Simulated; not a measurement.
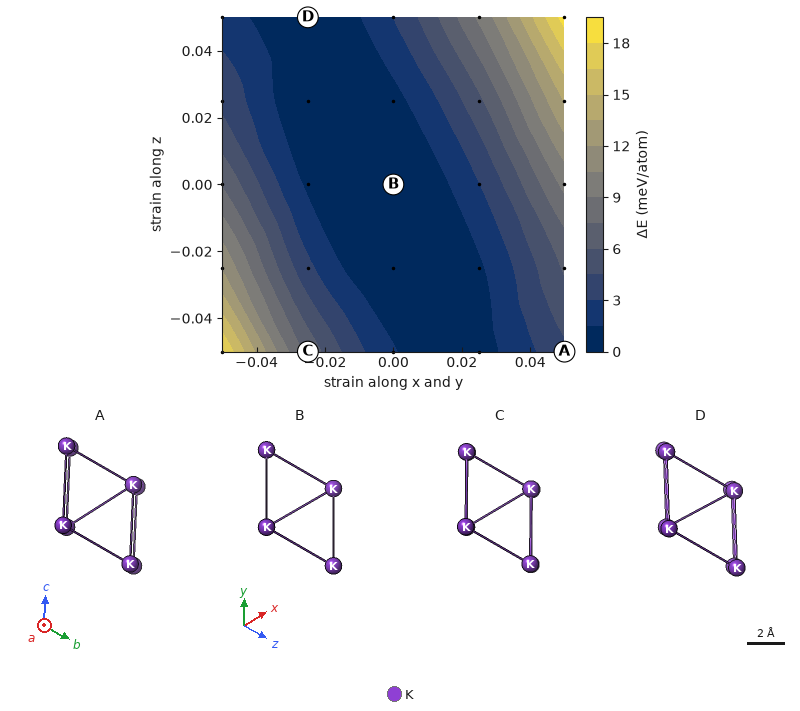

Crystalline K (Im-3m): the cell is strained equally along x and y and separately along z, with the atoms kept at their fractional coordinates. x, y and z are the Cartesian axes of the input. The map is interpolated between the computed points (dots). The lettered frames are marked on it. The picture is a ball-and-stick view of the cell of the calculation, seen along the a axis.

Computed with DFT PBEsol, scalar-relativistic, plane waves, PAW. Set-up: plane-wave cutoff 420 eV; k-point mesh 14 × 14 × 14; occupations gaussian; smearing width 0.15 eV; no spin polarisation. Energies (free energies at the smearing named) are counted from the cell as listed in its source, which wasn't relaxed.

> Where is the lowest point of the map, and what else does it tell?

In pairs of (strain along x and y; strain along z): the lowest computed point lies at (0.000, 0.000) (0.0 meV/atom), the highest at (0.050, 0.050) (18.6 meV/atom). The valley is tilted: raising the in-plane strain is made harder by raising the strain along z. Over the ranges scanned the energy rises more along the first axis, the in-plane strain. The pressure runs from −0.4 GPa at (0.050, 0.050) to 0.7 GPa at (−0.050, −0.050). The frames lie at A (0.050, −0.050): 4.1 meV/atom, B (0.000, 0.000): 0.0 meV/atom, C (−0.025, −0.050): 7.1 meV/atom, D (−0.025, 0.050): 0.4 meV/atom.

Time and hardware: 25 of the runs behind this (PBEsol single point) needed 3.8 to 13 s of wall time each (median 7.8 s), on one thread of Arm Neoverse V1. Launch command: `dft run input.yaml --threads 1 --pin off --max-ram 2560MiB --backend cpu --events-out ev --progress --plain --runs-dir out`. The hosts were shared, so the times are rough. The program was a development build.
